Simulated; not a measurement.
## Single-point calculation, with input and output: TaAs₂ (part 1 of 2)

System: TaAs₂ (slab, 12 atoms in the cell).
Method: DFT PBE, scalar-relativistic, plane waves, PAW, no spin polarisation.

The structure derives from a Materials Project entry. It belongs to a series of runs on one base structure; here: (0 0 1) slab cut from the bulk. Figures and captions count atoms from 1; the log counts them from 0 in places.

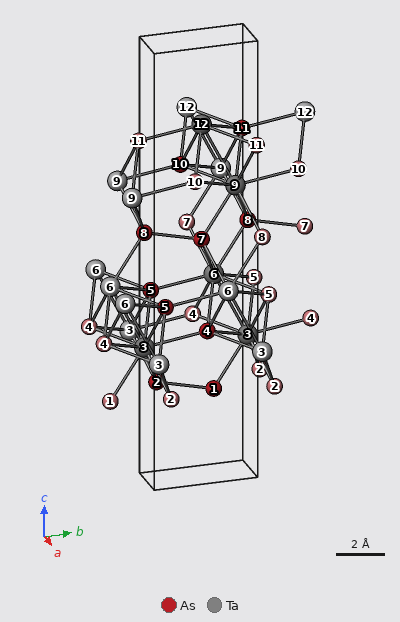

*The input geometry (ball-and-stick view of the cell of the calculation, with the vacuum cut short, seen slightly off an axis; neighbours outside the cell are drawn fainter; atoms are numbered from 1 in the order of the input). An atom can appear more than once, as a periodic image.*

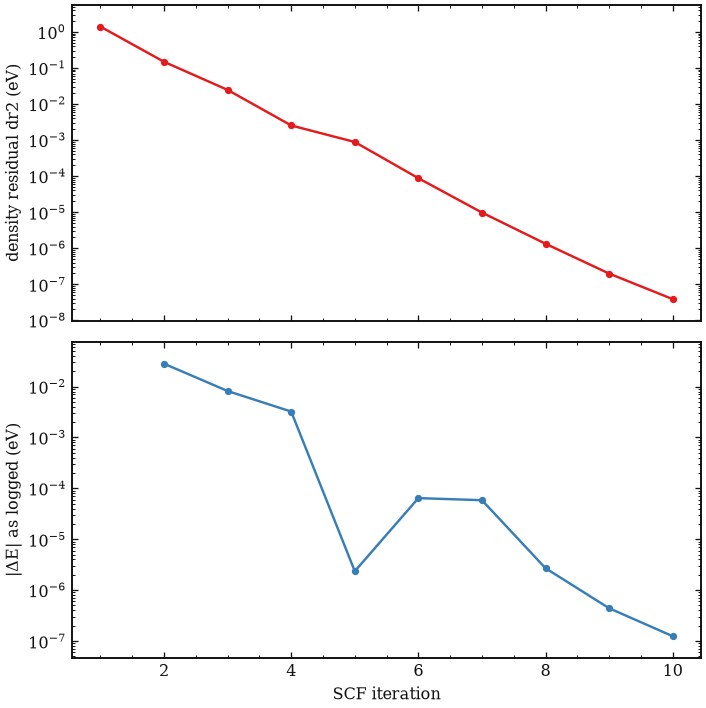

*Convergence of the self-consistent field: density residual dr2 and size of the energy change against the SCF iteration.*

The residual falls at every step.

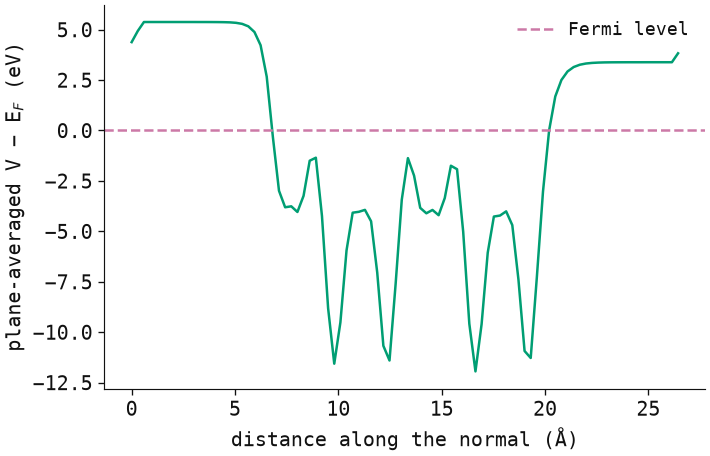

*Plane average of the electrostatic potential energy of an electron across the cell, from the Fermi level.*

The vacuum level lies 3.39 eV above the Fermi level on the upper side and 5.38 eV on the lower.

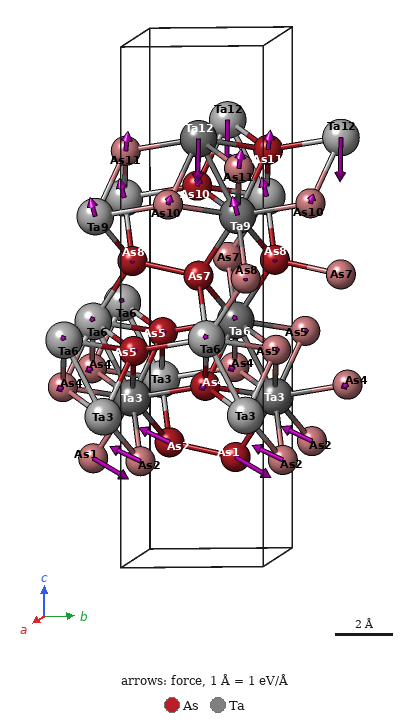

*Forces on the atoms as pink arrows (ball-and-stick view of the cell of the calculation, with the vacuum cut short, seen slightly off an axis; neighbours outside the cell are drawn fainter; atoms are numbered from 1 in the order of the input); the smallest are left out.*

The largest act on Ta12 (1.62 eV/Å); As1 (1.49 eV/Å); As2 (1.25 eV/Å); As11 (0.74 eV/Å), among others. The geometry is not a stationary point of this energy.

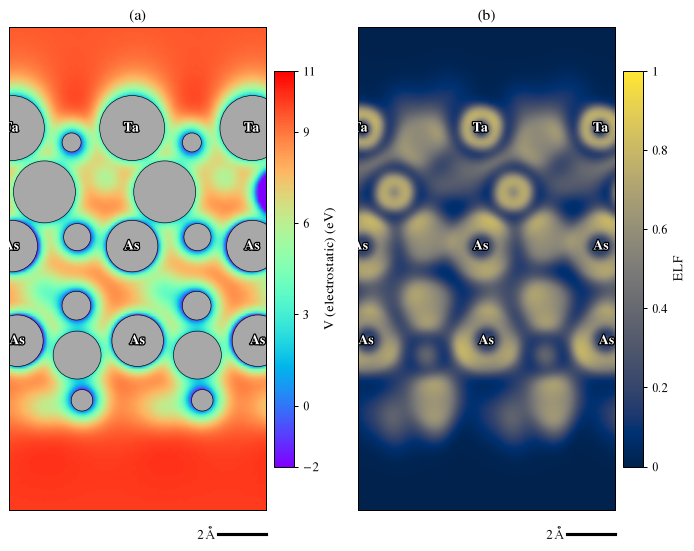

*(a) electrostatic potential energy of an electron; (b) electron localisation function on the (100) plane of the calculation cell, a cut from vacuum to vacuum. Grey discs, where drawn, cover atomic cores.*

The section cuts through As and Ta sites. The strong features right at Ta lie inside the PAW spheres (semicore, d or f shells) and say nothing about bonding. The fields are those of the smooth PAW valence density.

The input that produced these results follows, with the program's output.

Input file
```yaml
crystal:
  lattice:
    - [3.4190527268, 0.0, 0.0]
    - [-1.7095263634, 4.7179293034, 0.0]
    - [0.0, 0.0, 26.7320011674]
  atoms:
    - { symbol: As, position: [0.3350009999, 0.6700019998, 0.2805626093] }
    - { symbol: As, position: [0.0768040696, 0.1536081392, 0.2945958299] }
    - { symbol: Ta, position: [0.4883057618, 0.9766115235, 0.3651414556] }
    - { symbol: As, position: [0.7730539854, 0.5461079707, 0.3875937167] }
    - { symbol: As, position: [0.0505561537, 0.1011123073, 0.442274926] }
    - { symbol: Ta, position: [0.3353043773, 0.6706087545, 0.4647271871] }
    - { symbol: As, position: [0.7468060694, 0.4936121389, 0.5352728129] }
    - { symbol: As, position: [0.4886091391, 0.9772182782, 0.5493060334] }
    - { symbol: Ta, position: [0.9001108313, 0.8002216626, 0.6198516591] }
    - { symbol: As, position: [0.1848590549, 0.3697181097, 0.6423039203] }
    - { symbol: As, position: [0.4623612232, 0.9247224463, 0.6969851295] }
    - { symbol: Ta, position: [0.7471094468, 0.4942188935, 0.7194373907] }
basis:
  ecutwfc: 420
kpoints:
  mp_grid: { grid: [11, 8, 1] }
hamiltonian:
  xc: pbe
scf:
  occupations: { method: gaussian, width: 0.1 }
output:
  forces: true
  eigenvalues: true
  write_density: true
  write_potential: true
  elf: true
  volumetric_format: npy
efield:
  axis: 3
  dipole_correction: true
  ramp_width: 0.04
```

Run as:
```bash
dft run input.yaml --threads 4 --pin off --max-ram 9216MiB --backend cpu --events-out ev --progress --plain --runs-dir out
```

Output
```
Warning: crystal.symmetry: narrowed to the stabiliser of the k-point mesh — unitary ops 2 → 1; excluded 1 operation that carries a point of the 11×8×1 mesh (shift [0, 0, 0]) off the mesh (the run samples exactly the mesh kpoints.mp_grid names, as under crystal.symmetry.detect: false, and its converged state has the mesh's symmetry, not the crystal's; ε∞, the Born charges and the force constants of a linear response (`dielectric:` by the response, `phonons.method: dfpt`) are averaged over those of the crystal's operations that the state keeps within a tolerance, where `mesh_tensors`, `unaveraged_element` or `gamma_mean_max_change_ev_ang2` stands beside them; a row that `dielectric.field_direction` solves alone is averaged likewise, with nothing beside; a Γ-centred mesh of equal divisions is mapped onto itself by every operation and keeps the whole group, as does a half-shifted one under kpoints.further_shifts: images)
Engine: dft, x86_64-unknown-linux-gnu
Pseudopotentials: kind: paw
Pseudopotential: As, paw, valence charge 15, recommended cutoff 420 eV (normal), As.paw
Pseudopotential: Ta, paw, valence charge 13, recommended cutoff 420 eV (normal), Ta.paw
Functional definition: PBE
  parameter kappa = 0.804
  parameter beta = 0.06672455060314922
  exchange = pbe_x(kappa = kappa, mu = beta*pi^2/3)
  correlation = pbe_c(beta = beta)
Crystal: 12 atoms, lattice volume = 431.210 Å³
Basis set: ecut = 420 eV, 8495 PW (Γ), exchange–correlation on 48×72×360 points (8 copies of the dense FFT grid, shifted against one another)
Bands: 104, of which v1, the nominal top of the filled ones, is band 86 counted from 1 (85 counted from 0)
Symmetry: 1 space group operations
k-points: 45 of 88 (time reversal used)
Non-local potential: As, projectors of the file, l = 0: 2, l = 1: 2, l = 2: 3, l = 3: 1
Non-local potential: Ta, projectors of the file, l = 0: 3, l = 1: 2, l = 2: 2, l = 3: 1
PAW form: soft (Blöchl's): semilocal exchange-correlation on the pseudo side does not see the compensation charge
PAW one-centre angular grid: As, 590 points (default); XC on 64 Gauss nodes
PAW one-centre angular grid: Ta, 590 points (default); XC on 64 Gauss nodes
Initial density: superposition of atomic densities (neutral atoms: chi_scale 0, normalization atom), corrected by the library's trained network
Initial wavefunctions: pseudopotential atomic-orbital guess
Functional: x = pbe(κ = 0.804, μ = 0.2195149727645171), c = pbe(β = 0.06672455060314922)
```

The PBE single point behind this (12 atoms in its input) took 74 s on 4 threads of Intel Xeon at 2.7 GHz, with a peak memory of 2 GiB. The host was shared with other jobs. The program was a development build.
